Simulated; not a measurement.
# ZnB$_{26}$N$_{27}$: single-point calculation (part 2 of 2)

The same run, continued: ZnB$_{26}$N$_{27}$ (defect cell, 54 atoms in the cell); DFT PBE, scalar-relativistic, plane waves, PAW, spin-polarised; cutoff 420 eV, 2×2×2 k-mesh, Gaussian smearing of 0.05 eV, collinear spins. The structure derives from a Materials Project entry.

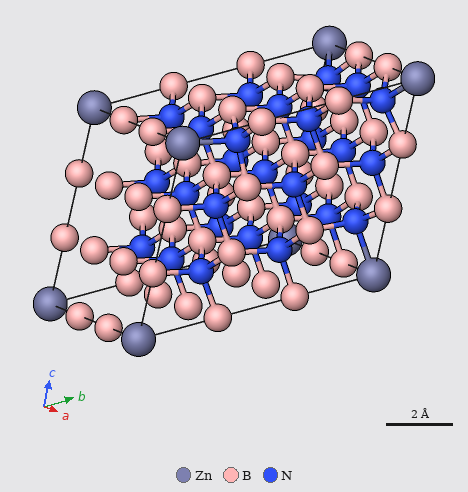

**Figure 1.** The input geometry (ball-and-stick view of the cell of the calculation, seen slightly off an axis).

**What the program printed, continued**
```
  k-point 1 ↑: bands = ["-8.2579", "-8.1074", "-6.6421", "-6.6417", "-6.5520", "-6.4499", "-6.4498", "-6.2351", "-5.1869", "-5.1867", "-5.1113", "-5.0332", "-5.0328", "-4.8491", "-4.6316", "-3.9000", "-3.8998", "-3.8586", "-3.8582", "-3.7588", "-3.7196", "-3.5813", "-3.5811", "-3.4715", "-3.4711", "-3.4507", "-3.3766", "0.7506", "2.1382", "2.3201", "2.3203", "2.3609", "2.3611", "2.4328", "2.4575", "2.4576", "2.5482", "2.7926", "2.7927", "2.8689", "3.0353", "3.0354", "3.1689", "3.2094", "3.2096", "3.6614", "4.4282", "4.4283", "4.9097", "4.9098", "4.9279", "5.0965", "5.1784", "5.1785", "5.2325", "5.2782", "5.3052", "5.3054", "5.3501", "5.3502", "5.4765", "5.5702", "5.5703", "5.6571", "5.9625", "5.9625", "6.3030", "6.3032", "6.3264", "6.7443", "6.7446", "6.7498", "6.9657", "6.9820", "6.9865", "6.9866", "7.0191", "7.0193", "7.0858", "7.0860", "7.1288", "7.2229", "7.2229", "7.4319", "7.4321", "7.7092", "7.7879", "8.4803", "8.5272", "8.5273", "8.5389", "8.5913", "8.6241", "8.7407", "8.7408", "8.8954", "8.8955", "8.9608", "8.9610", "9.1951", "9.2209", "9.2785", "9.2790", "9.3526", "9.3605", "9.3606", "10.1704", "10.1706", "10.3562", "10.7185", "10.7190", "11.7384", "11.7386", "17.5152", "17.5154", "17.5382", "17.7168", "17.7762", "17.7769", "19.3191", "19.3197", "19.3362", "19.5022", "19.5024", "19.7614", "20.4367", "20.6402", "20.6527", "20.6529", "20.7807", "20.8375", "20.8380", "20.9559"]
  k-point 2 ↑: bands = ["-8.2578", "-8.1076", "-6.6420", "-6.6417", "-6.5522", "-6.4499", "-6.4498", "-6.2349", "-5.1869", "-5.1866", "-5.1113", "-5.0331", "-5.0329", "-4.8493", "-4.6316", "-3.9001", "-3.8999", "-3.8584", "-3.8582", "-3.7587", "-3.7197", "-3.5810", "-3.5810", "-3.4714", "-3.4711", "-3.4508", "-3.3768", "0.7507", "2.1382", "2.3202", "2.3204", "2.3608", "2.3610", "2.4327", "2.4574", "2.4574", "2.5482", "2.7925", "2.7927", "2.8692", "3.0354", "3.0355", "3.1688", "3.2094", "3.2096", "3.6614", "4.4282", "4.4284", "4.9098", "4.9099", "4.9278", "5.0967", "5.1783", "5.1783", "5.2325", "5.2782", "5.3049", "5.3051", "5.3501", "5.3502", "5.4763", "5.5703", "5.5705", "5.6570", "5.9625", "5.9625", "6.3029", "6.3031", "6.3266", "6.7446", "6.7446", "6.7499", "6.9656", "6.9820", "6.9865", "6.9869", "7.0190", "7.0193", "7.0859", "7.0860", "7.1287", "7.2227", "7.2229", "7.4320", "7.4321", "7.7091", "7.7879", "8.4804", "8.5271", "8.5273", "8.5389", "8.5913", "8.6242", "8.7408", "8.7410", "8.8953", "8.8957", "8.9606", "8.9608", "9.1950", "9.2208", "9.2787", "9.2790", "9.3525", "9.3604", "9.3607", "10.1706", "10.1708", "10.3560", "10.7184", "10.7187", "11.7384", "11.7387", "17.5151", "17.5152", "17.5384", "17.7169", "17.7762", "17.7769", "19.3189", "19.3194", "19.3362", "19.5022", "19.5025", "19.7615", "20.4367", "20.6404", "20.6526", "20.6531", "20.7805", "20.8378", "20.8381", "20.9559"]
  k-point 7 ↓: bands = ["-8.2501", "-8.1010", "-6.6299", "-6.6298", "-6.5468", "-6.4462", "-6.4461", "-6.2231", "-5.1784", "-5.1782", "-5.1024", "-5.0272", "-5.0271", "-4.8381", "-4.6227", "-3.8920", "-3.8918", "-3.8490", "-3.8488", "-3.7549", "-3.6962", "-3.5754", "-3.5752", "-3.4580", "-3.4576", "-3.4493", "-3.3646", "0.7549", "2.1446", "2.3253", "2.3253", "2.3689", "2.3690", "2.4378", "2.4597", "2.4597", "2.5515", "2.8007", "2.8011", "2.8753", "3.0416", "3.0418", "3.1728", "3.2136", "3.2139", "3.6822", "4.4517", "4.4518", "4.9195", "4.9197", "4.9507", "5.1030", "5.1830", "5.1832", "5.2388", "5.2840", "5.3080", "5.3081", "5.3518", "5.3518", "5.4807", "5.5764", "5.5766", "5.6674", "5.9773", "5.9774", "6.3182", "6.3186", "6.3474", "6.7530", "6.7531", "6.7533", "6.9675", "6.9844", "6.9916", "6.9916", "7.0225", "7.0225", "7.0891", "7.0895", "7.1355", "7.2305", "7.2306", "7.4403", "7.4404", "7.7180", "7.7996", "8.4865", "8.5336", "8.5339", "8.5426", "8.5992", "8.6277", "8.7460", "8.7461", "8.8994", "8.8995", "8.9660", "8.9662", "9.2196", "9.2248", "9.2842", "9.2843", "9.3617", "9.3700", "9.3701", "10.1811", "10.1812", "10.4120", "10.7236", "10.7238", "11.7916", "11.7923", "17.5166", "17.5172", "17.5426", "17.7222", "17.7795", "17.7798", "19.3204", "19.3208", "19.3469", "19.5054", "19.5058", "19.7626", "20.4458", "20.6436", "20.6586", "20.6589", "20.7823", "20.8401", "20.8404", "20.9610"]
--- Löwdin populations: 54 sites ---
  site symbol       q [e]    m [muB]
     0     Zn     10.3579     0.0158
     1      B      2.7187    -0.0008
     2      B      2.7187    -0.0008
     3      B      2.7187    -0.0008
     4      B      2.6899    -0.0001
     5      B      2.7187    -0.0008
     6      B      2.7187    -0.0008
     7      B      2.7187    -0.0008
     8      B      2.6850    -0.0009
     9      B      2.7187    -0.0008
    10      B      2.6899    -0.0001
    11      B      2.7187    -0.0009
    12      B      2.6899    -0.0002
    13      B      2.6899    -0.0001
    14      B      2.6902    -0.0001
    15      B      2.7187    -0.0008
    16      B      2.6902    -0.0001
    17      B      2.6902    -0.0001
    18      B      2.7187    -0.0008
    19      B      2.7187    -0.0008
    20      B      2.6850    -0.0009
    21      B      2.7187    -0.0008
    22      B      2.6902    -0.0001
    23      B      2.6902    -0.0001
    24      B      2.6850    -0.0009
    25      B      2.6902    -0.0001
    26      B      2.6850    -0.0009
    27      N      5.2823    -0.0002
    28      N      5.2862     0.0011
    29      N      5.2862     0.0011
    30      N      5.2862     0.0011
    31      N      5.2807     0.0006
    32      N      5.2862     0.0011
    33      N      5.2862     0.0011
    34      N      5.2862     0.0011
    35      N      5.5064     0.0358
    36      N      5.2862     0.0011
    37      N      5.2807     0.0006
    38      N      5.2862     0.0011
    39      N      5.2807     0.0006
    40      N      5.2807     0.0006
    41      N      5.2660     0.0101
    42      N      5.2862     0.0011
    43      N      5.2660     0.0101
    44      N      5.2660     0.0101
    45      N      5.2862     0.0011
    46      N      5.2862     0.0011
    47      N      5.5065     0.0356
    48      N      5.2862     0.0011
    49      N      5.2660     0.0100
    50      N      5.2660     0.0101
    51      N      5.5066     0.0352
    52      N      5.2660     0.0100
    53      N      5.5065     0.0354
  spilling = 0.004068 (of n_electrons = 225.000000)
--- Band densities, each state counted as filled ---
  window                                       electrons  max residual (eV)  cut levels
  e_range: [-0.25, 0.25]             1.375000 + 2.125000             2.9e-5           0
  e_range: [-1.2, 0]                 3.125000 + 3.500000             1.7e-6           0
  e_range: [0, 1.2]                  0.375000 + 0.375000             2.9e-5           0
```

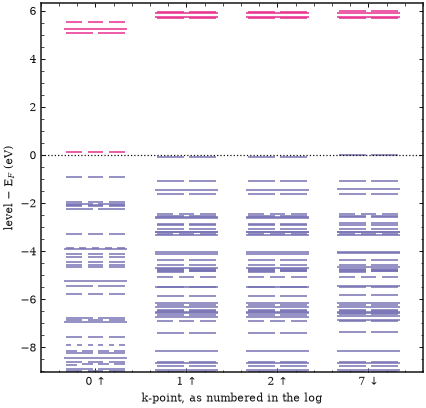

**Figure 2.** Kohn–Sham levels near the Fermi level (dotted) at the few k-points that the log prints; levels within 0.02 eV of each other stand side by side. The system is metallic on the full mesh.

The run was set up as follows.

**Input file**
```yaml
crystal:
  lattice:
    - [0.0, 5.439003, 5.439003]
    - [5.439003, 0.0, 5.439003]
    - [5.439003, 5.439003, 0.0]
  atoms:
    - { symbol: Zn, position: [0.0001923929, 0.0005049502, -0.0001400358], spin: 0.02 }
    - { symbol: B, position: [-0.0012609362, -0.0009787643, 0.3377509166] }
    - { symbol: B, position: [-0.0012454553, -0.0009444993, 0.6648435003] }
    - { symbol: B, position: [-0.0012806571, 0.3383702806, -0.0015729143] }
    - { symbol: B, position: [-3.88471e-05, 0.3339042584, 0.3332643937] }
    - { symbol: B, position: [-0.0012854291, 0.3383906774, 0.6648917478] }
    - { symbol: B, position: [-0.001248729, 0.6655143081, -0.001601832] }
    - { symbol: B, position: [-0.0012840924, 0.6655204891, 0.3377645949] }
    - { symbol: B, position: [0.0004651888, 0.6670706785, 0.666428042] }
    - { symbol: B, position: [0.3380901366, -0.0009559141, -0.0016110895] }
    - { symbol: B, position: [0.3335997642, 0.0002697922, 0.3332542107] }
    - { symbol: B, position: [0.3380504869, -0.0009291652, 0.6648536439] }
    - { symbol: B, position: [0.3335916121, 0.3338923812, -0.0003630856] }
    - { symbol: B, position: [0.3335932934, 0.3339103016, 0.3332584273] }
    - { symbol: B, position: [0.3334508499, 0.3337757599, 0.6665774941] }
    - { symbol: B, position: [0.3380657576, 0.6655105603, -0.0015906244] }
    - { symbol: B, position: [0.3334493619, 0.6672302349, 0.3331237855] }
    - { symbol: B, position: [0.3334635052, 0.667216404, 0.666576885] }
    - { symbol: B, position: [0.6652179684, -0.0009567454, -0.0016069803] }
    - { symbol: B, position: [0.6652004773, -0.0009625403, 0.3377361222] }
    - { symbol: B, position: [0.6667585, 0.0007865496, 0.6664183486] }
    - { symbol: B, position: [0.6651835609, 0.3383485699, -0.0015640224] }
    - { symbol: B, position: [0.6669165717, 0.3337653814, 0.3331300661] }
    - { symbol: B, position: [0.6669151156, 0.3337744545, 0.6665700264] }
    - { symbol: B, position: [0.666776759, 0.6670621835, 0.0001421468] }
    - { symbol: B, position: [0.6669188501, 0.6672228053, 0.3331204491] }
    - { symbol: B, position: [0.666752257, 0.6670684303, 0.6664282813] }
    - { symbol: "N", position: [0.25018361, 0.2504950668, 0.249855975] }
    - { symbol: "N", position: [0.2502033997, 0.2505409132, 0.5836410688] }
    - { symbol: "N", position: [0.2502037102, 0.250534006, 0.9160186272] }
    - { symbol: "N", position: [0.2502097663, 0.5842772692, 0.2498914258] }
    - { symbol: "N", position: [0.2501851628, 0.5838353963, 0.5831857836] }
    - { symbol: "N", position: [0.2502267509, 0.5842771244, 0.9160112277] }
    - { symbol: "N", position: [0.2502334716, 0.9166499003, 0.249878929] }
    - { symbol: "N", position: [0.2502295793, 0.9166601153, 0.5836164849] }
    - { symbol: "N", position: [0.2874811491, 0.904740639, 0.9040819555], spin: 0.02 }
    - { symbol: "N", position: [0.5839635732, 0.250520912, 0.2498996961] }
    - { symbol: "N", position: [0.5835090336, 0.2505041196, 0.5831906601] }
    - { symbol: "N", position: [0.5839527658, 0.2505310383, 0.9160176532] }
    - { symbol: "N", position: [0.5835193758, 0.5838253543, 0.2498606837] }
    - { symbol: "N", position: [0.5835235856, 0.5838344032, 0.5831757057] }
    - { symbol: "N", position: [0.5834384462, 0.5837424818, 0.9166150008], spin: 0.01 }
    - { symbol: "N", position: [0.5839691957, 0.9166469707, 0.2498815817] }
    - { symbol: "N", position: [0.5834327501, 0.9172563312, 0.5830981647], spin: 0.01 }
    - { symbol: "N", position: [0.5834455089, 0.9172511432, 0.9166042313], spin: 0.01 }
    - { symbol: "N", position: [0.9163387868, 0.2505175786, 0.2498982347] }
    - { symbol: "N", position: [0.9163479266, 0.2505325094, 0.5836314561] }
    - { symbol: "N", position: [0.9044009998, 0.2877896097, 0.9041059616], spin: 0.02 }
    - { symbol: "N", position: [0.9163526819, 0.5842722111, 0.2498879892] }
    - { symbol: "N", position: [0.9169392074, 0.5837409129, 0.5831036247], spin: 0.01 }
    - { symbol: "N", position: [0.9169510601, 0.5837354451, 0.9166254868], spin: 0.01 }
    - { symbol: "N", position: [0.9044212704, 0.9047335498, 0.2871402061], spin: 0.02 }
    - { symbol: "N", position: [0.9169562567, 0.9172628033, 0.5830920287], spin: 0.01 }
    - { symbol: "N", position: [0.9044501385, 0.9047377441, 0.9040740347], spin: 0.02 }
magnetization:
  spin_polarized: true
basis:
  ecutwfc: 420
  fft_grid_basis: typed
kpoints:
  mp_grid: { grid: [2, 2, 2] }
hamiltonian:
  xc: pbe
  pseudopotentials: { kind: paw }
scf:
  occupations: { method: gaussian, width: 0.05 }
  n_extra_bands: 20
output:
  forces: true
  stress: false
  eigenvalues: true
  bader: false
  write_density: false
  volumetric_format: npy
  populations: true
  band_densities:
    - { e_range: [-0.25, 0.25] }
    - { e_range: [-1.2, 0.0] }
    - { e_range: [0.0, 1.2] }
  dos:
    e_range: [-30, 8]
    de: 0.02
    method: { smearing: { sigma: 0.03, scheme: gaussian } }
    projected: { site_lists: { B: [B], "N": ["N"], Zn: [Zn] } }
checkpoint:
  read: start.run
  write: ck
  compress: false
  write_wavefunctions: false
  write_every: 100000
```

Run as:
```bash
dft run input.yaml --threads 4 --pin off --max-ram 10240MiB --backend cpu --events-out ev --progress --plain --runs-dir out
```

**Results in brief**

- outcome: converged
- electrons treated: 225
- free energy: −17797.0075 eV
- Fermi energy: 11.817 eV
- gap on the k-point mesh: none (metallic)
- net moment of the cell: 0.22 μB
- integrated absolute moment: 0.24 μB
- largest force (length of the vector): 0.012 eV/Å
- hardware: 4 threads of Intel Xeon @ 2.50GHz (Skylake/Cascade Lake), 32 GiB of memory available, shared host
- wall time: 16 s (CPU time 59 s)
- peak memory: 1.7 GiB

**Remarks**

Notes on the run: the state was not tested for a lower one. The k-point mesh is coarse for a cell of this size, so the results may not be converged.
